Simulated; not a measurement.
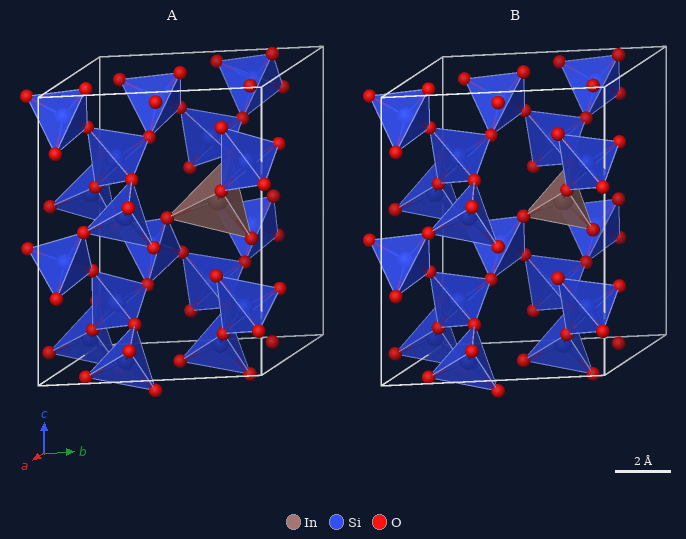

Two geometries of a defect cell of composition InSi17O36, drawn at one scale. One is the start of a relaxation, the other its converged end. Style: polyhedral. Shown: the cell of the calculation (origin shifted), slightly off an axis.

Method: DFT, PBE, plane-wave PAW, default files, scalar-relativistic. Settings: plane-wave cutoff 420 eV; k-point mesh 3 × 3 × 2; occupations fermi dirac; smearing width 0.01 eV; collinear spin; atoms relaxed in a fixed cell; force threshold 0.03 eV/Å; at most 40 steps.

Which one is relaxed?

Answer. Structure A is the relaxed one. The largest moves, 0.51 Å, are those of O atoms. Largest moves by element: O 0.51 Å, Si 0.22 Å, In 0.12 Å. The cell doesn't change. Some distances before and after: In–O 1.611 → 2.007 Å, O–Si 1.611 → 1.635 Å. Bond angles that change, for instance: In–O–Si 143.8° → 126.2°, Si–O–Si 143.8° → 132.0°, Si–O–Si 143.8° → 134.1°. Over 7 geometry steps the energy falls by 12.423 eV per cell of the calculation. The largest force component goes from 15 to 0.024 eV/Å.

Cost: a run of the calculation behind this (54 atoms in its input) needed 17 min of wall time on 4 threads of Arm Neoverse V1, with a peak memory of 4 GiB. Command: `dft run input.yaml --threads 4 --pin off --max-ram 8192MiB --backend cpu --events-out ev --progress --plain --runs-dir out`. The host was shared, and the program was a development build.
